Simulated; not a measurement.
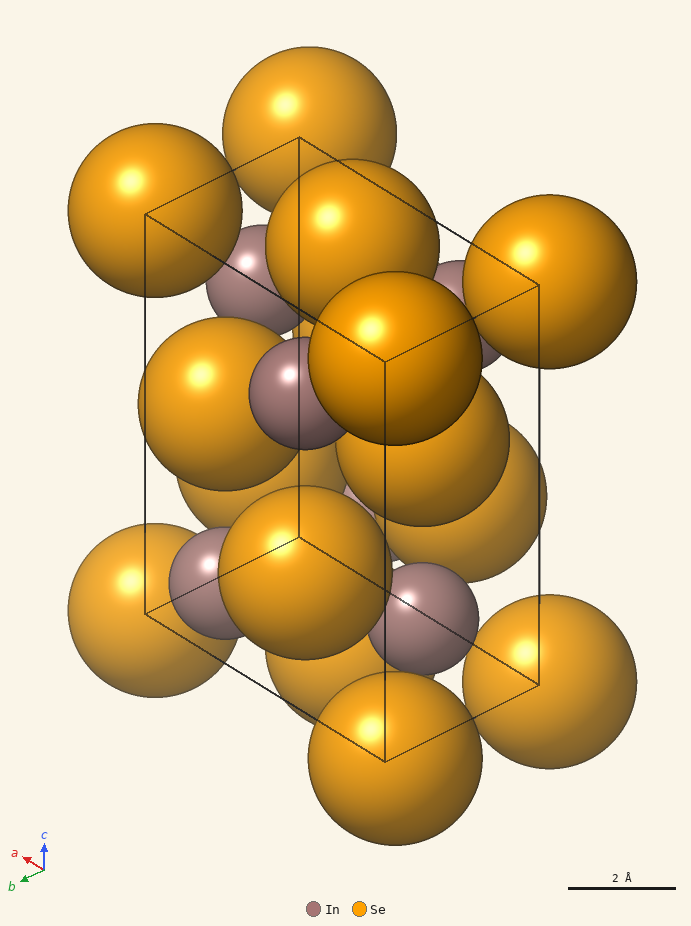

Crystal structure, space-filling style, seen from a general direction. The parallelepiped is the conventional unit cell.

Describe the crystal.

- It has the composition In₂Se₃.
- Space group: Cm (No. 8). Lattice: base-centred monoclinic.
- In the cell are 4 In, 6 Se, which makes 2 formula units.

Provenance: a structure listed in the Materials Project. The cell was then strained or its atoms displaced on purpose. It went into a calculation with the program.

At this level of theory the run's own cell isn't at rest (force components up to 1.7 eV/Å), so its distances can differ from those at equilibrium, the more so the softer the solid.

Time and hardware: the PBEsol+D3(BJ) single point behind this (5 atoms in its input) took 87 s on one thread of Intel Xeon 6975P-C (Granite Rapids), with a peak memory of 1.6 GiB. The host was shared, and the program was a development build.
